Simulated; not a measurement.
A series of calculations on SiO2

## 1. Relaxation

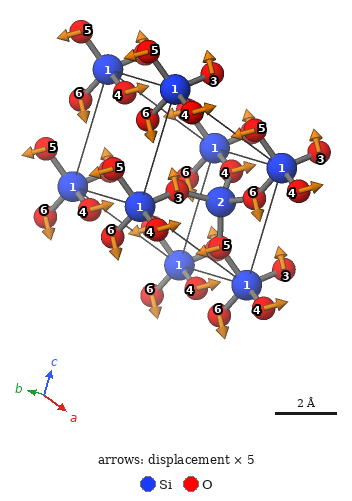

A relaxation of solid SiO2 (set up in I-42d). The starting structure is drawn; orange arrows show the displacements (the part carried along by the change of the cell is left out), magnified 5 times.

A ball-and-stick model of the cell of the calculation, seen slightly off an axis.

Case: relaxed at 3 GPa.

These are results of an electronic-structure code, DFT r2SCAN, scalar-relativistic, plane waves, PAW, not measurements.

Input
```yaml
crystal:
  lattice:
    - [-2.4512173503, 2.4512173503, 3.6246591057]
    - [2.4512173503, -2.4512173503, 3.6246591057]
    - [2.4512173503, 2.4512173503, -3.6246591057]
  atoms:
    - { symbol: Si, position: [0.0, 0.0, 0.0] }
    - { symbol: Si, position: [0.75, 0.25, 0.5] }
    - { symbol: O, position: [0.375, 0.2224564809, 0.3474564809] }
    - { symbol: O, position: [0.9724564809, 0.625, 0.8474564809] }
    - { symbol: O, position: [0.7775435191, 0.125, 0.1525435191] }
    - { symbol: O, position: [0.875, 0.0275435191, 0.6525435191] }
basis:
  ecutwfc: 500
kpoints:
  mp_grid: { grid: [6, 6, 6] }
hamiltonian:
  xc: r2scan
scf:
  occupations: { method: gaussian, width: 0.02 }
output:
  forces: true
  stress: true
  eigenvalues: true
relax:
  adjacent_minimum: "off"
  f_tol: 0.008
  max_steps: 50
  cell: { stress_tol: 0.08, p_target: 3.0 }
```

Launched with:
```bash
dft run input.yaml --threads 1 --pin off --max-ram 2560MiB --backend cpu --events-out ev --progress --plain --runs-dir out
```

**What happened in the run?**

The largest moves relative to the cell, 0.17 Å, are those of O3, O4, O5 and O6. O4 goes along [1 0 1]. Si stays in place. The volume changes by −8.2 %, with a = b = c 5.015 → 4.921 Å (−1.9 %), α 121.5° → 123.1°, β 121.5° → 123.1°, γ 87.4° → 84.7°. Some distances before and after: Si1–O3 1.597 → 1.611 Å. Bond angles that change, for instance: Si1–O3–Si2 145.2° → 134.0°. The space group stays I-42d (No. 122). After 6 accepted moves (7 points after the start) the energy has risen by 7.6 meV per atom. With the target pressure of 3 GPa, the enthalpy E + pV changes by −14.8 meV per atom. Largest force component: 0.34 eV/Å at the start, 0.0006 eV/Å at the end. Pressure: 5.06 GPa at the start and 3.04 GPa at the end. At 1 point the geometry stayed and the basis and grid were re-selected for the new cell (energy shift of 0.6 meV per atom at most each time).

## 2. Relaxation

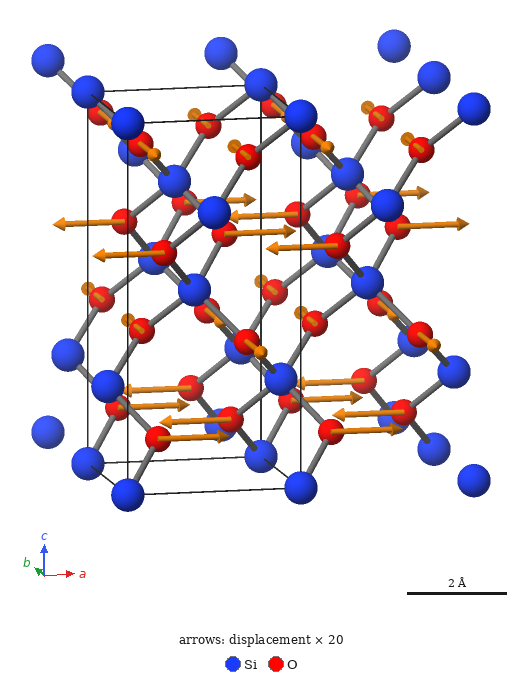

A relaxation of solid SiO$_{2}$ (set up in I-42d). The starting structure is drawn; orange arrows show the displacements (the part carried along by the change of the cell is left out), magnified 20 times.

Style: ball-and-stick. Shown: the conventional cell (2 times the calculation's cell), repeated 2 × 2 × 1 with one cell outlined, slightly off an axis. Lengths and directions refer to the drawn axes.

Case: relaxed at 60 GPa.

These are results of DFT r2SCAN, scalar-relativistic, plane waves, PAW, not measurements. Set-up: plane-wave cutoff 500 eV; k-point mesh 10 × 10 × 10; occupations gaussian; smearing width 0.02 eV; target pressure 60 GPa; no spin polarisation; cell and atoms relaxed; force threshold 0.008 eV/Å; at most 50 steps.

**Atoms of which element are displaced furthest, and by how much?**

Oxygen: up to 0.075 Å, against 0.000 Å for silicon.

**What did the optimiser do to the structure, and how much energy did it gain?**

Over 6 accepted moves (8 points after the start) the energy rises by 87.3 meV per atom. With the target pressure of 60 GPa, the enthalpy E + pV changes by −48.5 meV per atom. The largest force component goes from 1.7 to 0.00034 eV/Å. Pressure: 62.90 GPa at the start and 60.00 GPa at the end. The SCF was repeated twice at an unchanged geometry on a basis and grid sized afresh for the cell, which shifted the energy by 0.3 meV per atom at most. The largest moves relative to the cell, 0.075 Å, are those of O atoms. Si stays in place. The drawn cell changes as follows: a = b 3.598 → 3.478 Å (−3.3 %), c 7.654 → 7.830 Å (+2.3 %); the volume changes by −4.4 %. Near-neighbour distances that change, for instance: O–Si 1.557 → 1.580 Å. Among the angles between lasting bonds that change: Si–O–Si 115.0° → 111.9°. The space group stays I-42d (No. 122). Cost: 2.9 min on 1 thread of Intel(R) Xeon(R) Platinum 8375C CPU @ 2.90GHz (Ice Lake), on a shared host, peak memory 0.68 GiB.

## 3. A change

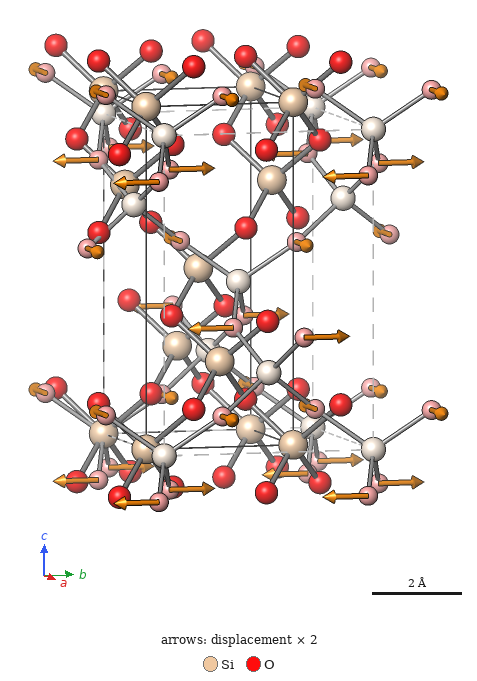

Crystalline SiO2 (set up in I-42d), drawn pale, and a changed version of it, drawn solid. The orange arrows show how the atoms are displaced (without the part that the change of the cell carries along), magnified 2 times. Style: ball-and-stick. Shown: the conventional cell (2 times the calculation's cell), slightly off an axis. Lengths and directions refer to the drawn axes.

The calculation used an electronic-structure code, DFT r2SCAN, scalar-relativistic, plane waves, PAW. Set-up: plane-wave cutoff 500 eV; occupations gaussian; smearing width 0.02 eV; no spin polarisation. The k-mesh is chosen for each cell (6×6×6, 10×10×10).

### Describe the change and its computed effect.

The crystal is put under a hydrostatic pressure of 60 GPa. Cell and atoms are relaxed at that pressure. Energy change: +625 meV per atom. (The two runs use different k-meshes.) The pressure goes from 0.0 to 60.0 GPa. Cell: a = b 4.949 → 3.478 Å (−29.7 %), c 7.318 → 7.830 Å (+7.0 %). Volume −47.2 %. The largest moves relative to the cell, 0.55 Å, are those of O atoms. Si stays in place. Among the bonded contacts that change: O–Si 1.612 → 1.580 Å. The space group stays I-42d (No. 122).

## 4. Series

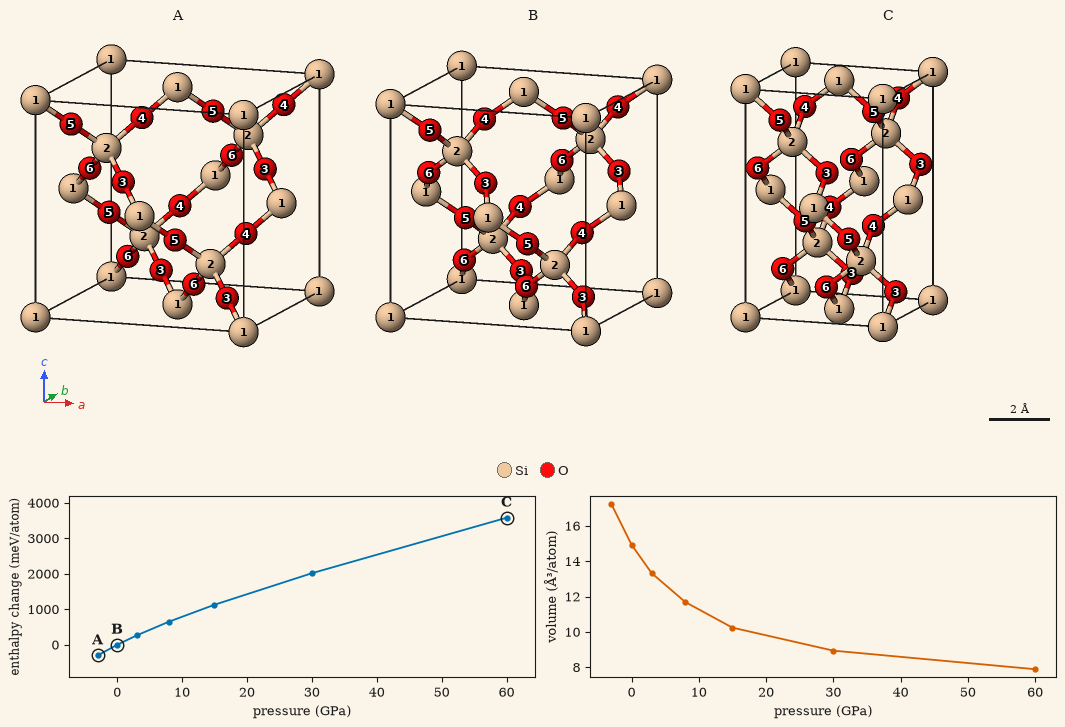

Members of a series of calculations on a crystal of SiO2 (set up in I-42d), marked on the first curve. Style: ball-and-stick. Shown: the larger cell on standard axes (4 times the calculation's cell), slightly off an axis.

These are results of DFT r2SCAN, scalar-relativistic, plane waves, PAW, not measurements. Settings: plane-wave cutoff 500 eV; occupations gaussian; smearing width 0.02 eV; no spin polarisation. The k-mesh is chosen for each cell (6×6×6, 8×8×8, 10×10×10).

**Describe the series.**

The structure is relaxed at several pressures. A (pressure −3.0 GPa): enthalpy change −300 meV/atom, volume 17.24 Å³ per atom. B (pressure 0.0 GPa): enthalpy change 0.0 meV/atom, volume 14.93 Å³ per atom. C (pressure 60.0 GPa): enthalpy change 3581 meV/atom, volume 7.89 Å³ per atom. The rest compares A with C. The volume changes by −54.2 %, with a = b 7.451 → 4.919 Å (−34.0 %), c 7.451 → 7.830 Å (+5.1 %). Among the bonded contacts that change: O–Si 1.613 → 1.580 Å.
